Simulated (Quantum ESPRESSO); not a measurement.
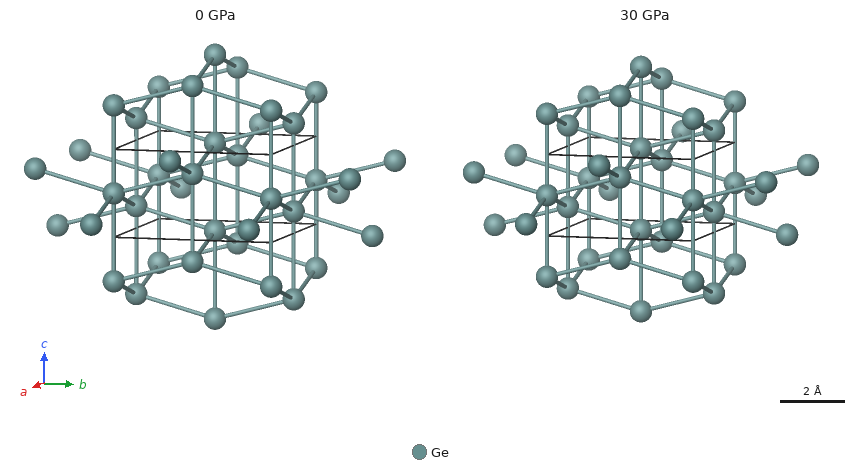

Solid Ge (set up in I4_1/amd), relaxed (cell and atoms) at several target pressures. The picture shows the first and the last member. Style: ball-and-stick. Shown: the conventional cell (2 times the calculation's cell), slightly off an axis. Lengths and directions refer to the drawn axes.

Computed with Quantum ESPRESSO 7.5: PBEsol, GBRV 1.5 PBEsol. Settings: plane-wave cutoff 707.5 eV; k-point mesh 11 × 11 × 11; occupations fermi-dirac; smearing width 0.05 eV; no spin polarisation.

```json
{"pressure (GPa)": "0", "volume (Å³/atom)": "18.357", "a (Å)": "5.139", "c (Å)": "2.781"}
{"pressure (GPa)": "2", "volume (Å³/atom)": "?", "a (Å)": "?", "c (Å)": "?"}
{"pressure (GPa)": "5", "volume (Å³/atom)": "17.361", "a (Å)": "5.041", "c (Å)": "2.733"}
{"pressure (GPa)": "10", "volume (Å³/atom)": "16.597", "a (Å)": "4.968", "c (Å)": "2.690"}
{"pressure (GPa)": "20", "volume (Å³/atom)": "15.475", "a (Å)": "4.858", "c (Å)": "2.623"}
{"pressure (GPa)": "30", "volume (Å³/atom)": "14.653", "a (Å)": "4.771", "c (Å)": "2.575"}
```

> Fill in the missing row.

Murnaghan's form V = V₀(1 + B′P/B₀)^(−1/B′), with V₀ = 18.357 Å³ from the row at zero pressure, fits the other rows with B₀ = 79.6 GPa and B′ = 4.24 (largest miss 0.004 Å³). At 2 GPa it gives 18.357 × (1 + 4.24 × 2/79.6)^(−1/4.24) = 17.924 Å³ per atom. The calculation gives 17.924 Å³/atom (a = 5.095 Å, c = 2.762 Å). The estimate is right to the digits shown. From the first member to the last: Ge–Ge 2.781 → 2.575 Å, Ge–Ge 2.662 → 2.471 Å.

The whole series:

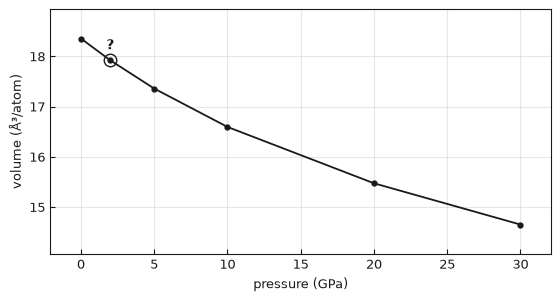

Whether another phase lies lower wasn't checked.

Run times: 6 timed runs behind this (PBEsol cell relaxation; inputs of 2 atoms) took 3 to 4.1 min of wall time each (median 3.8 min), on 2 MPI ranks of Arm Neoverse V1. Launch command: `OMP_NUM_THREADS=1 mpirun -n 2 pw.x -nk 2 -in pw.in > pw.out`. The hosts were shared, so the times are rough.
